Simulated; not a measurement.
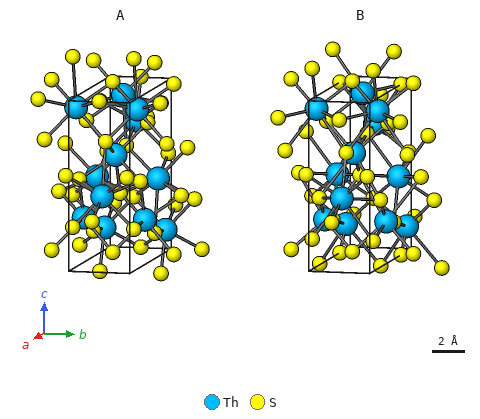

Two geometries of solid Th2S3 (set up in Pnma), drawn at one scale. One is the start of a relaxation, the other its converged end. The picture is a ball-and-stick view of the cell of the calculation (origin shifted), seen slightly off an axis.

All numbers below come from DFT, PBE, plane-wave PAW, default files, scalar-relativistic. (plane-wave cutoff 420 eV; k-point mesh 3 × 8 × 3; occupations fermi dirac; smearing width 0.05 eV; no spin polarisation; atoms relaxed in a fixed cell; force threshold 0.02 eV/Å; at most 60 steps)

Which one is relaxed?

Answer. Structure A is the relaxed one. After 8 accepted moves (9 points after the start) the energy has fallen by 1388 meV per atom. Largest force component: 15 eV/Å at the start, 0.016 eV/Å at the end. 1 step only repeated the SCF at the same geometry. The largest moves, 1.18 Å, are those of S atoms. Largest moves by element: S 1.18 Å, Th 0.41 Å. The cell stays as it was. Near-neighbour distances that change, for instance: S–Th 2.081 → 2.883 Å, S–Th 3.569 → 2.867 Å, S–Th 2.224 → 2.875 Å, S–Th 3.523 → 2.890 Å. Bond angles that change, for instance: Th–S–Th 121.2° → 164.1°, Th–S–Th 126.0° → 93.2°, Th–S–Th 104.5° → 80.0°. The space group stays Pnma (No. 62). The run took about 5 core-minutes on a shared host.
